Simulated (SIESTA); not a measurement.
## Energy of In along an even scaling of the cell

System: In (Im-3m, 1 atom in the cell).
Method: Kohn-Sham DFT of a periodic cell, PBEsol, PseudoDojo 0.4 standard, converted to PSML, no spin polarisation (SIESTA 5.4.2).

The 7 runs differ only in the geometry, by an even scaling of the cell at fixed fractional positions. The structure derives from a Materials Project entry.

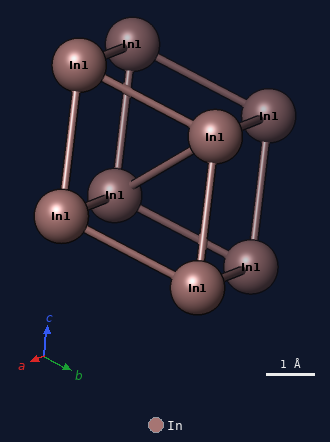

Figure 1. The structure of run 4 (ball-and-stick view of the cell of the calculation, seen slightly off an axis; atoms are numbered from 1 in the order of the input). An atom can appear more than once, as a periodic image.

### Input of run 4
```
SystemName                      In
SystemLabel                     In
NumberOfSpecies                 1
NumberOfAtoms                   1
%block ChemicalSpeciesLabel
  1  49 In
%endblock ChemicalSpeciesLabel

LatticeConstant                 1.0 Ang
%block LatticeVectors
    -1.8825252400     1.8825252400     1.8825252400
     1.8825252400    -1.8825252400     1.8825252400
     1.8825252400     1.8825252400    -1.8825252400
%endblock LatticeVectors
AtomicCoordinatesFormat         Fractional
%block AtomicCoordinatesAndAtomicSpecies
     0.0000000000     0.0000000000     0.0000000000  1  In
%endblock AtomicCoordinatesAndAtomicSpecies

%block kgrid.MonkhorstPack
   10   0   0  0.0
    0  10   0  0.0
    0   0  10  0.0
%endblock kgrid.MonkhorstPack
XC.Functional                   GGA
XC.Authors                      PBEsol
PAO.BasisSize                   DZP
PAO.EnergyShift                 0.003 Ry
Mesh.Cutoff                     500 Ry
OccupationFunction              FD
ElectronicTemperature           0.05 eV
MaxSCFIterations                120
SCF.MustConverge                false
SCF.Mixer.Method                Pulay
SCF.Mixer.Weight                0.25
SCF.Mixer.History               8
SCF.DM.Tolerance                5.0e-05
SCF.H.Tolerance                 1.0e-03 eV
WriteForces                     true
Charge.Mulliken                 end
%block PAO.Basis
  In 4
  n=5 0 2
    6.955 0.000
  n=5 1 2
    9.500 0.000
  n=4 2 2
    4.114 0.000
  n=5 2 1
    9.500
%endblock PAO.Basis
```

Command:
```bash
siesta < In.fdf > In.out 2>&1
```

Lattice vectors (Å) and fractional positions of run 4:
```
  -1.882525    1.882525    1.882525
   1.882525   -1.882525    1.882525
   1.882525    1.882525   -1.882525
In  0.000000  0.000000  0.000000
```

Run 5 differs from it as follows:
```diff
-    -1.8825252400     1.8825252400     1.8825252400
-     1.8825252400    -1.8825252400     1.8825252400
-     1.8825252400     1.8825252400    -1.8825252400
+    -1.8949926579     1.8949926579     1.8949926579
+     1.8949926579    -1.8949926579     1.8949926579
+     1.8949926579     1.8949926579    -1.8949926579
```

### Results, with one run withheld

```csv
run,volume per atom (Å³),"free energy per atom, from the lowest run given (meV)",pressure (GPa)
1,25.085,1.82,0.99
2,25.618,0.00,0.09
3,26.152,0.97,−0.63
4,26.686,4.18,−1.30
5,27.220,?,?
6,27.753,17.05,−2.26
7,28.287,25.25,−2.66
```

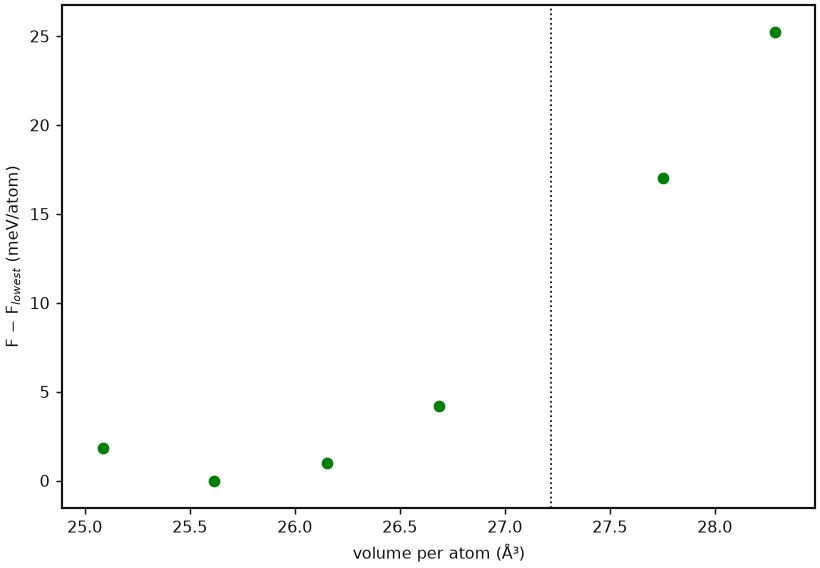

Figure 2. Free energy per atom of the runs given; the dotted line marks run 5.

Estimate the energy of run 5 from the others.

A cubic polynomial in V^(−2/3) (the Birch–Murnaghan form), fitted to the 6 runs given, misses them by at most 0.18 meV per atom. With x = V^(−2/3) − 0.11234 Å⁻², it reads F = 3.3354 − 2672.1 x + 4.9409e+05 x² + 9.5525e+06 x³ (meV per atom). At run 5 it gives 9.81 meV per atom, and the run itself gives 10.19. The slope of the fit gives a pressure −dF/dV of −1.90 GPa there, and the run prints −1.82 GPa. The two needn't agree exactly: the fit is approximate, and the printed stress carries an error of its own. The fit has its minimum at 25.689 Å³ per atom, where V d²F/dV² gives 41.4 GPa: the bulk modulus at this level, since symmetry fixes the shape and the positions.

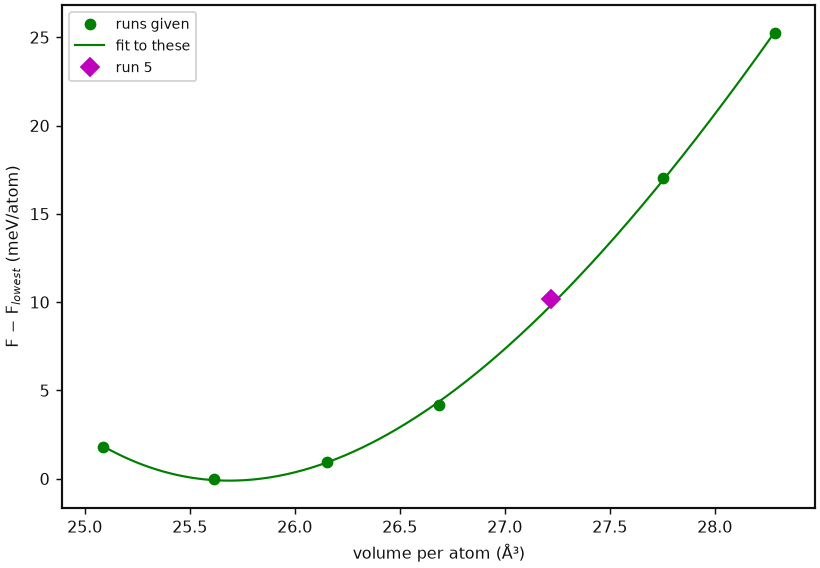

Figure 3. The fit and the withheld run.

### Some lines of the output (run 5)
```
[...]
outcell: Cell volume (Ang**3)        :     27.2197
stepf: Fermi-Dirac step function
siesta: Etot    =     -1803.691837
siesta: FreeEng =     -1803.697351
        iscf     Eharris(eV)        E_KS(eV)     FreeEng(eV)     dDmax    Ef(eV) dHmax(eV)
siesta: E_KS(eV) =            -1803.7809
siesta: E_KS - E_eggbox =     -1803.7809
siesta: Etot    =     -1803.780877
siesta: FreeEng =     -1803.786349
siesta:         Fermi =      -4.469136
siesta: Cell volume =         27.219653 Ang**3
    Orbital volume contribution        =           1.971223 eV
```

Notes: Points of doubt noted for this run: mulliken charges of long orbitals. With a small basis of atomic orbitals these values can differ much from converged plane-wave results.

Run times: 7 timed runs behind this (PBEsol single point) took 43 to 75 s of wall time each (median 48 s), on one thread of AMD EPYC 7R43 (Zen 3). The hosts were shared with other jobs.
